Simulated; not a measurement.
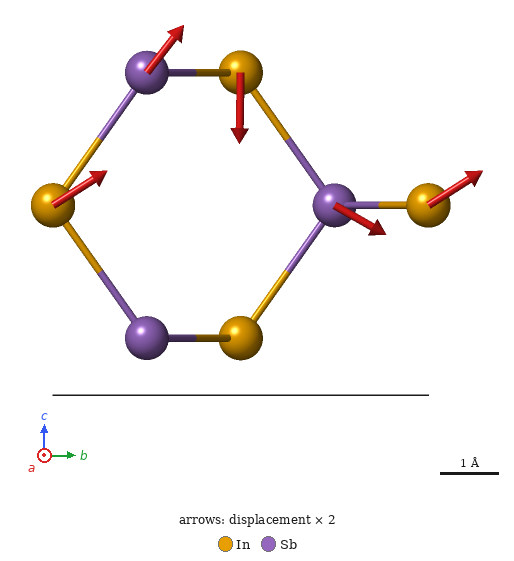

This is a constrained relaxation of a slab of composition InSb (cut from the F-43m phase). The starting structure is drawn; red arrows show the displacements, 2 times their true length.

A ball-and-stick model of the cell of the calculation, outlined in the plane, without the vacuum, seen along the a axis.

Case: clean slab, lower planes held. The slab is the (1 1 0) face of InSb. 4 atoms are held fixed.

Method: DFT PBE+D3(BJ), scalar-relativistic, plane waves, PAW. Set-up: plane-wave cutoff 420 eV; k-point mesh 2 × 3 × 1; occupations gaussian; smearing width 0.1 eV; no spin polarisation; dipole correction; atoms relaxed in a fixed cell; force threshold 0.03 eV/Å; at most 70 steps.

Question: What did the optimiser do to the structure, and how much energy did it gain?

Answer: The largest moves, 0.63 Å, are those of In atoms. Largest moves by element: In 0.63 Å, Sb 0.53 Å. The cell doesn't change. Some distances before and after: In–Sb 2.835 → 2.932 Å, In–Sb 2.835 → 2.903 Å, In–Sb 2.835 → 2.867 Å. Among the angles between lasting bonds that change: In–Sb–In 109.5° → 85.7°, In–Sb–In 109.5° → 87.3°, Sb–In–Sb 109.5° → 93.1°. The energy falls by 1.545 eV per cell of the calculation in 6 geometry steps. Largest force component left free by the constraints: 0.84 eV/Å at the start, 0.018 eV/Å at the end.

Run time: a run of the PBE+D3(BJ) relaxation behind this (12 atoms in its input) took 1.8 min (wall time) on 4 threads of Arm Neoverse V2, with a peak memory of 2.2 GiB. Launch command: `dft run input.yaml --threads 4 --pin off --max-ram 12288MiB --backend cpu --events-out ev --progress --plain --runs-dir out`. The host was shared, and the program was a development build.
